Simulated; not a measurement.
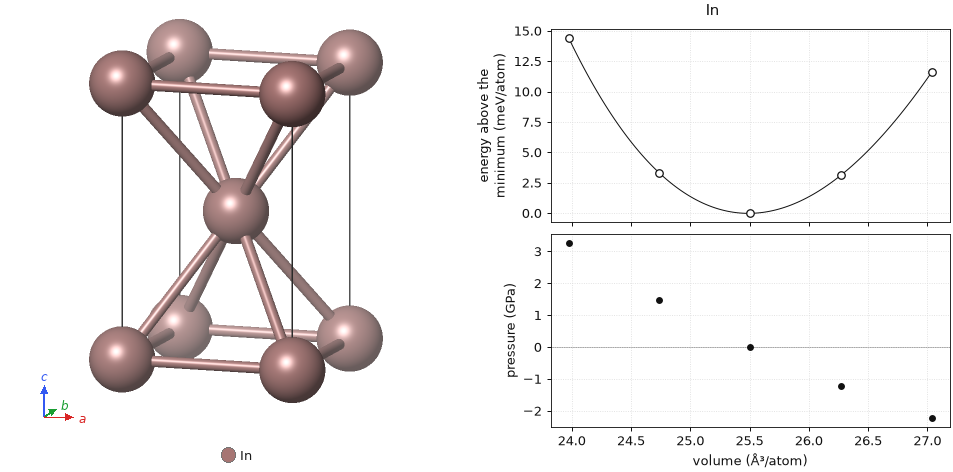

The figure shows the energy above the minimum and pressure against volume for In, space group I4/mmm (No. 139). The conventional cell is drawn beside the plot.

Cell as given: a = 3.369 Å, b = 3.369 Å, c = 3.369 Å, α = 123.38°, β = 123.38°, γ = 84.24°; 1 atom.

Computed with an electronic-structure code: third-order Birch-Murnaghan fit to density functional energies at scaled volumes of the given relaxed cell, shape and atoms relaxed at each volume (as far as symmetry leaves them free); energies count from the fitted minimum; plane waves with PAW datasets, Γ-centred k mesh. Level: PBEsol, no spin polarisation.

```
       setting     value
   wave cutoff    420 eV
        k mesh  18×18×18
   occupations  Gaussian
smearing width    0.1 eV
```

### What equilibrium volume and bulk modulus follow from the curve?

A third-order Birch–Murnaghan fit gives V0 = 25.49 Å³/atom, B0 = 45 GPa and B′ = 5.3.

### Read off the course of the pressure.

It falls from 3.27 GPa at volume 23.974 Å³/atom to −2.23 GPa at 27.035 Å³/atom, and changes sign near 25.50 Å³/atom.

### Is there a gap?

No, the levels on the k mesh show a metal at every point.

Wall times, where recorded: PBEsol fixed-volume relaxation (4 runs), 10 to 16 s each; PBEsol cell relaxation, 58 s. They ran on one thread of Intel Xeon 6975P-C (Granite Rapids). Each time covers all that its run computed. The hosts were shared, so the times are rough. The program was a development build.
